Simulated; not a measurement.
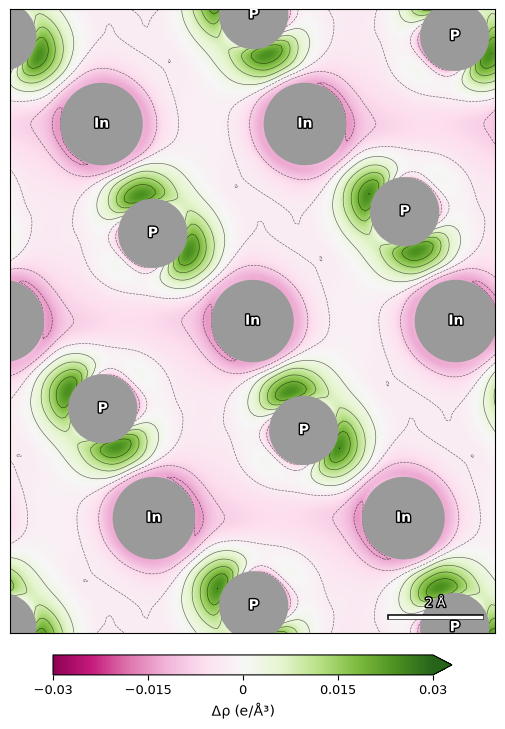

InP₃: difference of two self-consistent densities at the same geometry, ρ(r2SCAN) − ρ(PBEsol), on the (110) plane of the conventional cell. Grey discs cover the cores, where the PAW densities can't be compared. Cores are masked to 0.9 Å (In) and 0.8 Å (P).

Space group R-3m.

Both runs: unnamed code, scalar-relativistic, plane waves and PAW, same cutoff, k-points and PAW files (made with PBE).

**What differs between the two levels of theory?**

Against PBEsol, and outside the masked cores, the largest gain, 0.02 e/Å³, lies 0.9 Å from a phosphorus nucleus, and the largest loss lies at the edge of the masked core of In.
Bader charges are In +0.84 and P −0.28 e with PBEsol and In +0.99 and P −0.33 e with r2SCAN.
At this volume the pressure is 0 GPa with PBEsol and 2 GPa with r2SCAN.

Run times: 46 s (r2SCAN) and 44 s (base cell), on 2 threads of Arm Neoverse V2 (shared host).
